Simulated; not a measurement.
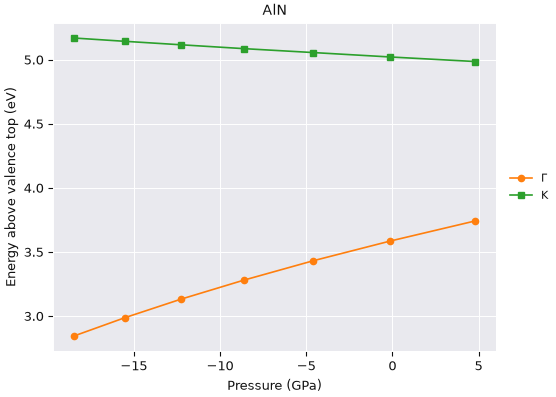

Lowest conduction level at each named k point, counted from the valence-band top at Γ.

System: AlN, space group P6_3/mmc, 4 atoms in the cell. The cell is scaled at fixed shape and fractional positions. At 9.95 Å³/atom, a = 3.312 Å, c = 4.188 Å (hexagonal axes). Method: LDA, all-electron LAPW, no spin polarisation, no spin-orbit coupling, 9×9×7 k mesh, Fermi-Dirac smearing of 0.05 eV.

How does each level move from −18.5 GPa to 4.8 GPa?

Answer. Γ rises by 0.90 eV and K falls by 0.18 eV.

Which of these conduction levels is lowest, and does that change?

Answer. The lowest is the one at Γ, over the whole range, so among these points the gap stays direct.

What are the pressure coefficients?

Answer. Straight lines through the points have slopes of +38 at Γ and −8 at K (meV per GPa). The points bend away from straight lines by up to 0.03 eV, so these are means over the range.

The values:
```csv
pressure,Γ (eV),K (eV),volume (Å³/atom)
−18.5 GPa,2.84,5.17,10.54
−15.5 GPa,2.99,5.14,10.34
−12.3 GPa,3.13,5.12,10.14
−8.6 GPa,3.28,5.09,9.95
−4.6 GPa,3.43,5.06,9.75
−0.1 GPa,3.59,5.02,9.55
4.8 GPa,3.74,4.99,9.35
```

LDA, GGA and most meta-GGA functionals understate gaps. The usual form of AlN is wurtzite. A mesh with an odd division misses points of the zone boundary, where a smaller gap can lie.

Cost: 7 timed runs behind this (LDA single point; inputs of 4 atoms) took 3.7 to 4 s of wall time each (median 3.7 s), on 2 threads of Intel Xeon 6975P-C (Granite Rapids). Launch command: `dft run input.yaml --threads 2 --pin off --max-ram 6144MiB --backend cpu --events-out ev --progress --plain --runs-dir out`. The hosts were shared, and the program was a development build.
